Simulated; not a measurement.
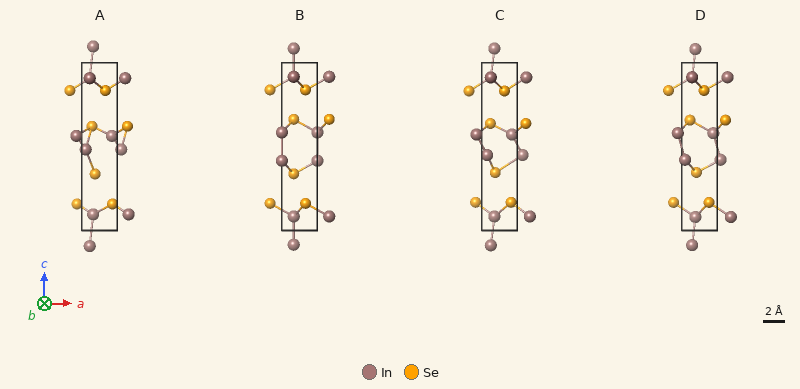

4 geometries from one relaxation of crystalline InSe (set up in P1), in shuffled order. Style: ball-and-stick. Shown: the cell of the calculation, along the b axis.

Case: all atoms moved at random, sigma 0.4 Å for each component; relaxed back.

Level of theory: DFT LDA, scalar-relativistic, plane waves, PAW. Set-up: plane-wave cutoff 420 eV; k-point mesh 12 × 12 × 2; occupations gaussian; smearing width 0.03 eV; no spin polarisation; atoms relaxed in a fixed cell; force threshold 0.01 eV/Å; at most 80 steps.

Order the frames from highest to lowest energy.

Answer. A, C, D, B. They are steps 0, 3, 6, 12, at +2625 meV per atom, +385 meV per atom, +73.5 meV per atom relative to the last. The energy falls by 2625 meV per atom in 11 accepted moves (12 points after the start). Largest force component: 39 eV/Å at the start, 0.0039 eV/Å at the end. 1 step only repeated the SCF at the same geometry. An In atom moves most: 1.23 Å roughly along [−1 −2 −1]. Largest moves by element: In 1.23 Å, Se 0.98 Å. The lattice vectors keep their values. Among the contacts that change: In–Se 2.711 → 4.619 Å, In–In 1.751 → 2.742 Å, In–Se 3.488 → 2.621 Å, In–Se 3.354 → 2.621 Å. New near contacts form, among them: In–Se (3.35 → 2.62 Å), In–Se (3.48 → 2.62 Å), In–Se (3.49 → 2.62 Å). Among the angles between lasting bonds that change: In–In–Se 70.4° → 118.9°, In–In–Se 165.6° → 119.0°, Se–In–Se 123.6° → 98.5°. The space group (tolerance 0.01 Å) goes from P1 (No. 1) to P-6m2 (No. 187).

Limits of the set-up: without a dispersion correction the spacing of layers or molecules that only dispersion holds together is unreliable.

Cost: the LDA relaxation behind this (8 atoms in its input) took 11 min on 2 threads of Intel Xeon 6975P-C (Granite Rapids), with a peak memory of 1.8 GiB. Command: `dft run input.yaml --threads 2 --pin off --max-ram 5120MiB --backend cpu --events-out ev --progress --plain --runs-dir out`. The host was shared with other jobs. The program was a development build.
